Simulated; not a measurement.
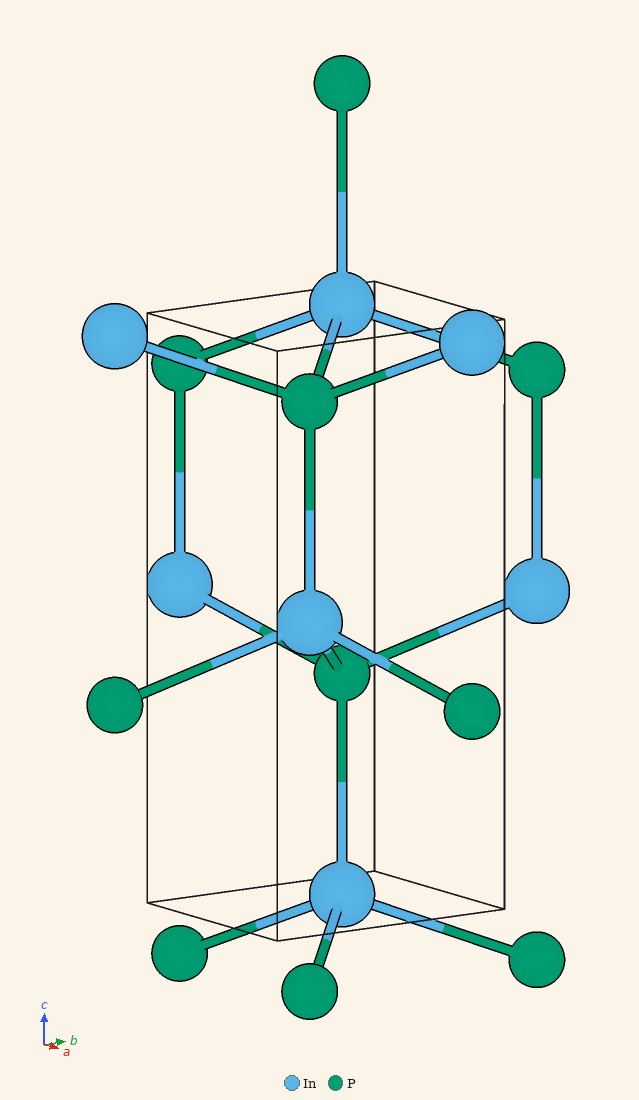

The crystal in a ball-and-stick representation, seen slightly off an axis. One conventional unit cell is framed, with atoms on its boundary repeated. Atoms of adjacent cells appear where they bond to atoms in the box. Cell: a = 4.21 Å, b = 4.21 Å, c = 6.91 Å, α = 90.00°, β = 90.00°, γ = 120.00°.

It derives from a structure listed in the Materials Project. Earlier steps of the study may have refined or changed the cell and positions. It was the input of a calculation with the program.

### Describe the crystal.

This is InP. Space group: P6_3mc (No. 186). Lattice: primitive hexagonal. Prototype: wurtzite. Atoms per cell: 4 (2 In, 2 P). Each In atom has four P in a tetrahedral arrangement at about 2.6 Å around it. Each P atom is coordinated by four In in a tetrahedral arrangement at about 2.6 Å. The bonds build a three-dimensional framework.

Method used: DFT PBE, scalar-relativistic, plane waves, PAW. It ran with a plane-wave cutoff of 420 eV, a 12×12×6 k-point mesh, Gaussian smearing of 0.02 eV, no spin polarisation.

### Does it come out as a metal, or with a gap?

A semiconductor at this level, with a gap of 0.50 eV, direct.

### What net charge does each kind of atom have (Bader)?

In +0.89 e; P -0.89 e.

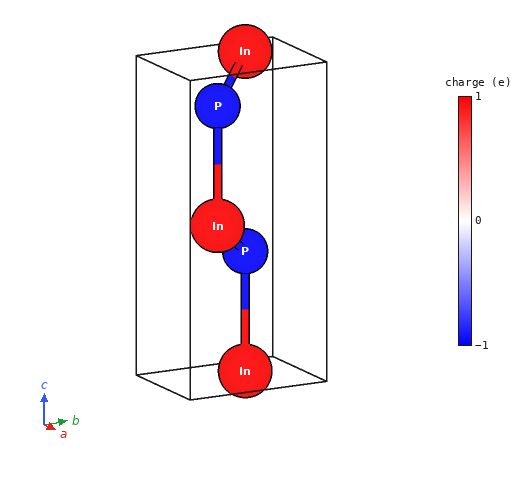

The atoms coloured by those charges. The run's cell of 4 atoms is drawn.

### Does this geometry sit at a stationary point of the energy?

Yes. All forces vanish to within 0.01 eV/Å. The pressure is 0.0 GPa, close to zero.

Time and hardware: the PBE single point behind this (4 atoms in its input) took 2 min (wall time) on one thread of AMD EPYC 7R43 (Zen 3), with a peak memory of 0.63 GiB. Command: `dft run input.yaml --threads 1 --pin off --max-ram 2560MiB --backend cpu --events-out ev --progress --plain --runs-dir out`. The host was shared with other jobs. The program was a development build.
